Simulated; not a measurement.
## What a change does: single-point calculation on Ta

System: Ta (I4mm, 8 atoms in the cell).
Method of run 1: DFT PBEsol, scalar-relativistic, plane waves, PAW, no spin polarisation.

The structure derives from an entry of the Crystallography Open Database. Text and figures count atoms from 1; the logs count them from 0 in places.

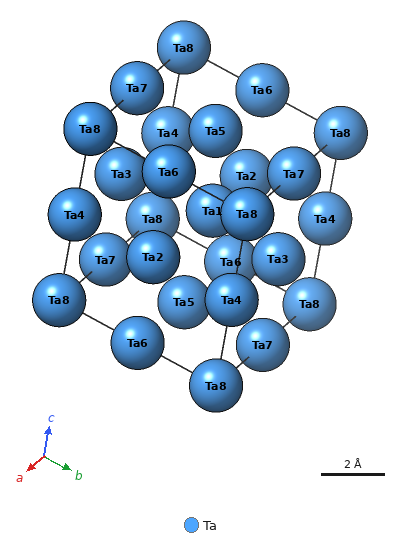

Figure 1. The structure (spheres-only view of the cell of the calculation, seen at an oblique angle; atoms are numbered from 1 in the order of the input). An atom can appear more than once, as a periodic image.

The input, run 1:
```yaml
crystal:
  lattice:
    - [-3.30256, -3.30256, 3.30256]
    - [-3.30256, 3.30256, -3.30256]
    - [3.30256, -3.30256, -3.30256]
  atoms:
    - { symbol: Ta, position: [0.5, 0.5681289666, 0.5681289666] }
    - { symbol: Ta, position: [0.0, 0.5, 0.5] }
    - { symbol: Ta, position: [0.5, 0.0, 0.5] }
    - { symbol: Ta, position: [0.0, 0.0, 0.5] }
    - { symbol: Ta, position: [0.5, 0.5, 0.0] }
    - { symbol: Ta, position: [0.0, 0.5, 0.0] }
    - { symbol: Ta, position: [0.5, 0.0, 0.0] }
    - { symbol: Ta, position: [0.0, 0.0, 0.0] }
basis:
  ecutwfc: 420
kpoints:
  mp_grid: { grid: [10, 10, 10] }
hamiltonian:
  xc: pbesol
scf:
  occupations: { method: gaussian, width: 0.15 }
output:
  forces: true
  stress: true
  eigenvalues: true
```

Command:
```bash
dft run input.yaml --threads 2 --pin off --max-ram 5120MiB --backend cpu --events-out ev --progress --plain --runs-dir out
```

Hardware: 2 threads of Intel Xeon (Sapphire Rapids), 32 GiB of memory available, shared host.

Output, shortened to warnings, some set-up lines, iterations and results (run 1):
```
Basis set: ecut = 420 eV, 2779 PW (Γ), exchange–correlation on 80×80×80 points (8 copies of the dense FFT grid, shifted against one another)
Symmetry: 8 space group operations
k-points: 102 of 1000 (time reversal used)
Initial density: superposition of atomic densities (neutral atoms: chi_scale 0, normalization atom), corrected by the library's trained network
[...]
SCF iter   1: F=—  HF=-78451.051691 eV  |F-HF|=—  |Δ(HF+E_count)|=         —  Δρ=5.52e-3  dr2=6.84e-2  ethr=1.77e-3  ⟨swp⟩=5.1  Hψ=25266  notcnv=0
SCF iter   2: F=—  HF=-78451.041396 eV  |F-HF|=—  |Δ(HF+E_count)|=   1.03e-2  Δρ=2.47e-3  dr2=6.77e-3  ethr=6.58e-5  ⟨swp⟩=1.4  Hψ=7522  notcnv=0
SCF iter   3: F=—  HF=-78451.040139 eV  |F-HF|=—  |Δ(HF+E_count)|=   1.26e-3  Δρ=9.15e-4  dr2=1.19e-3  ethr=6.51e-6  ⟨swp⟩=2.1  Hψ=7522  notcnv=0
SCF iter   4: F=—  HF=-78451.039948 eV  |F-HF|=—  |Δ(HF+E_count)|=   1.91e-4  Δρ=1.42e-4  dr2=3.14e-5  ethr=1.14e-6  ⟨swp⟩=2.0  Hψ=7966  notcnv=0
SCF iter   5: F=—  HF=-78451.039950 eV  |F-HF|=—  |Δ(HF+E_count)|=   1.90e-6  Δρ=3.55e-5  dr2=4.39e-6  ethr=3.02e-8  ⟨swp⟩=2.0  Hψ=8201  notcnv=0
SCF iter   6: F=—  HF=-78451.039950 eV  |F-HF|=—  |Δ(HF+E_count)|=   5.22e-7  Δρ=1.20e-5  dr2=3.49e-7  ethr=4.22e-9  ⟨swp⟩=2.0  Hψ=7843  notcnv=0
SCF iter   7: F=-78451.039950 eV  HF=-78451.039950 eV  |F-HF|=2.36e-8  |Δ(HF+E_count)|=   4.70e-8  Δρ=2.95e-6  dr2=2.79e-8  ethr=9.62e-11  ⟨swp⟩=10.2  Hψ=24486  notcnv=0
SCF 1 converged in 7 iterations: F = -78451.039950 eV  dr2 = 2.79e-8
SCF converged after 7 iterations
Free energy (F): -78451.039950 eV
Harris-Foulkes:  -78451.039950 eV  (|F-HF|=2.36e-8)
Internal energy: -78450.936487 eV  (E = F + TS)
E sigma→0 (E₀):  -78450.988219 eV
Entropy (-TS):   -0.103462 eV (-12.933 meV/atom)
Fermi energy:    18.549973 eV
--- Per-component energies (eV) ---
  E_band       = -843.186979
  E_kinetic    = 2932.170014
  E_local      = -4501.190638  (includes V_loc(G=0)·N_el)
  E_nonlocal   = 142.729349
  E_hartree    = 1568.278062
  E_xc         = -1736.164653
  E_vxc        = -1630.879986  (∫ρ·V_xc dr)
  E_paw        = -66181.381943  (= ΣΔE_a)
  E_vpaw       = -922.572521  (= ΣTr[D̂ρ^β])
  E_aug_tail   = 0.001207  (compensation charges beyond the density's cutoff)
  E_ewald      = -10677.087057
  E_core_change = 1.709172  (= ΣΔE_core)
  E_smearing   = -0.103462  (= −TS)
  E_closure    = -0.000000  (closes the sum)
  Σ components = -78451.039950   (vs F -78451.039950, Δ=0.00e0)
--- Forces (eV/Å), atoms counted from 1 ---
  atom   1  Ta     0.00000000    -0.00000000     4.22839129
  atom   2  Ta     0.55577770     0.55577770    -0.76214129
  atom   3  Ta    -0.55577770     0.55577770    -0.76214129
  atom   4  Ta    -0.00000000     0.00000000    -0.53795552
  atom   5  Ta     0.55577770    -0.55577770    -0.76214129
  atom   6  Ta     0.00000000     0.00000000    -0.53795552
  atom   7  Ta     0.00000000     0.00000000    -0.10395524
  atom   8  Ta    -0.55577770    -0.55577770    -0.76214129
  max |Σ_I F_I| component: 4.02e-5 eV/Å
--- Stress (GPa, compression-positive) ---
        0.188585       0.000000       0.000000
        0.000000       0.188585      -0.000000
        0.000000       0.000000      -1.313076
  P = ⅓ Tr σ = -0.3120 GPa (-3.120 kbar)
```

For run 2 the input was changed thus:
```diff
-basis:
-  ecutwfc: 420
+  hubbard: { sites: [{ species: Ta, l: d, u_eff: 2.0 }], double_counting: fll }
+  mixing: { algorithm: msr1, beta: 0.3 }
+accuracy: high
```

What does this change do to the results?

The total energies belong to different models, so their difference says nothing on which is more stable or more accurate. The pressure goes from −0.31 to 1.18 GPa. The largest force goes from 4.228 to 4.057 eV/Å. The SCF takes 10 iterations against 7. On the same kind of shared host run 2 took about 2.5 times as long. The two runs start from different initial densities, which also moves the count.

Output, shortened to warnings, some set-up lines, iterations and results (run 2):
```
Basis set: ecut = 420 eV, 2779 PW (Γ), exchange–correlation on 90×90×90 points (8 copies of the dense FFT grid, shifted against one another)
Symmetry: 8 space group operations
k-points: 102 of 1000 (time reversal used)
Initial density: superposition of atomic densities (chi_scale 0.1, normalization cell)
[...]
SCF iter   1: F=—  HF=-78431.802826 eV  |F-HF|=—  |Δ(HF+E_count)|=         —  Δρ=4.64e-2  dr2=3.72e0  ethr=3.10e-3  ⟨swp⟩=5.3  Hψ=25457  notcnv=0
SCF iter   2: F=—  HF=-78431.767376 eV  |F-HF|=—  |Δ(HF+E_count)|=   3.54e-2  Δρ=3.46e-2  dr2=2.04e0  ethr=3.10e-3  ⟨swp⟩=1.0  Hψ=7450  notcnv=0
SCF iter   3: F=—  HF=-78431.743710 eV  |F-HF|=—  |Δ(HF+E_count)|=   2.37e-2  Δρ=4.19e-3  dr2=3.31e-2  ethr=1.96e-3  ⟨swp⟩=4.0  Hψ=12060  notcnv=0  defer=252
SCF iter   4: F=—  HF=-78431.739267 eV  |F-HF|=—  |Δ(HF+E_count)|=   4.44e-3  Δρ=7.44e-4  dr2=9.89e-4  ethr=3.18e-5  ⟨swp⟩=2.0  Hψ=9476  notcnv=0  defer=289
SCF iter   5: F=—  HF=-78431.739274 eV  |F-HF|=—  |Δ(HF+E_count)|=   7.14e-6  Δρ=1.80e-4  dr2=6.09e-5  ethr=9.51e-7  ⟨swp⟩=2.0  Hψ=8344  notcnv=0  defer=289
SCF iter   6: F=—  HF=-78431.739544 eV  |F-HF|=—  |Δ(HF+E_count)|=   2.70e-4  Δρ=6.08e-5  dr2=6.46e-6  ethr=5.86e-8  ⟨swp⟩=2.0  Hψ=8254  notcnv=0  defer=289
SCF iter   7: F=—  HF=-78431.739544 eV  |F-HF|=—  |Δ(HF+E_count)|=   6.05e-7  Δρ=1.30e-5  dr2=2.51e-7  ethr=6.22e-9  ⟨swp⟩=2.0  Hψ=7927  notcnv=0  defer=289
SCF iter   8: F=-78431.739544 eV  HF=-78431.739544 eV  |F-HF|=6.50e-9  |Δ(HF+E_count)|=   4.41e-9  Δρ=3.48e-6  dr2=1.77e-8  ethr=9.62e-11  ⟨swp⟩=12.4  Hψ=27498  notcnv=0
SCF iter   9: F=—  HF=-78431.739544 eV  |F-HF|=—  |Δ(HF+E_count)|=   1.50e-9  Δρ=7.75e-7  dr2=9.74e-10  ethr=1.70e-11  ⟨swp⟩=2.0  Hψ=8218  notcnv=0
SCF iter  10: F=-78431.739544 eV  HF=-78431.739544 eV  |F-HF|=5.82e-11  |Δ(HF+E_count)|=  1.46e-10  Δρ=1.96e-7  dr2=9.04e-11  ethr=1.00e-12  ⟨swp⟩=5.0  Hψ=21722  notcnv=0
SCF 1 converged in 10 iterations: F = -78431.739544 eV  dr2 = 9.04e-11
SCF converged after 10 iterations
Free energy (F): -78431.739544 eV
Harris-Foulkes:  -78431.739544 eV  (|F-HF|=5.82e-11)
Internal energy: -78431.634473 eV  (E = F + TS)
E sigma→0 (E₀):  -78431.687008 eV
Entropy (-TS):   -0.105071 eV (-13.134 meV/atom)
Fermi energy:    18.672337 eV
--- Per-component energies (eV) ---
  E_band       = -838.543910
  E_kinetic    = 2931.753917
  E_local      = -4499.538065  (includes V_loc(G=0)·N_el)
  E_nonlocal   = 142.327873
  E_hartree    = 1567.348268
  E_xc         = -1736.246460
  E_vxc        = -1630.973338  (∫ρ·V_xc dr)
  E_hubbard    = 19.261867  (on-site DFT+U / exact-exchange correction)
  E_vhub       = 5.437426  (the Hubbard potential's part of the band-sum identity)
  E_paw        = -66181.165193  (= ΣΔE_a)
  E_vpaw       = -922.249445  (= ΣTr[D̂ρ^β])
  E_aug_tail   = 0.001206  (compensation charges beyond the density's cutoff)
  E_ewald      = -10677.087057
  E_core_change = 1.709172  (= ΣΔE_core)
  E_smearing   = -0.105071  (= −TS)
  E_closure    = -0.000000  (closes the sum)
  Σ components = -78431.739544   (vs F -78431.739544, Δ=0.00e0)
--- Forces (eV/Å), atoms counted from 1 ---
  atom   1  Ta     0.00000000     0.00000000     4.05729086
  atom   2  Ta     0.55632504     0.55632504    -0.74481232
  atom   3  Ta    -0.55632504     0.55632504    -0.74481232
  atom   4  Ta    -0.00000000     0.00000000    -0.53036249
  atom   5  Ta     0.55632504    -0.55632504    -0.74481232
  atom   6  Ta     0.00000000     0.00000000    -0.53036249
  atom   7  Ta     0.00000000    -0.00000000    -0.01731817
  atom   8  Ta    -0.55632504    -0.55632504    -0.74481232
  max |Σ_I F_I| component: 1.57e-6 eV/Å
--- Stress (GPa, compression-positive) ---
        1.817935      -0.000000       0.000000
       -0.000000       1.817935       0.000000
        0.000000      -0.000000      -0.106569
  P = ⅓ Tr σ = 1.1764 GPa (11.764 kbar)
Occupation matrices written to [file]
```

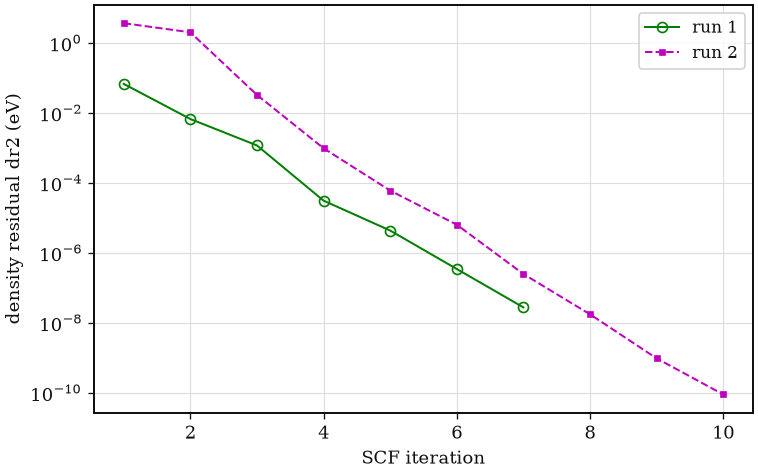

Figure 2. Convergence of the two runs: density residual dr2 against the SCF iteration. Run 1 takes 7 iterations in all, and run 2 takes 10.

The two runs side by side:

| quantity | run 1 | run 2 |
| --- | --- | --- |
| outcome | converged | converged |
| free energy per atom (eV) | −9806.3800 | −9803.9674 |
| energy per atom, smearing taken to zero (eV) | −9806.3735 | −9803.9609 |
| gap on the mesh (eV) | 0.00 | 0.00 |
| pressure (GPa) | −0.31 | 1.18 |
| largest force (eV/Å) | 4.228 | 4.057 |
| SCF iterations | 7 | 10 |
| irreducible k-points | 102 | 102 |
| plane waves at Γ | 2779 | 2779 |
| wall time (shared host) | 21 s | 53 s |

For both runs: Spin–orbit coupling is left out, which matters for Ta.
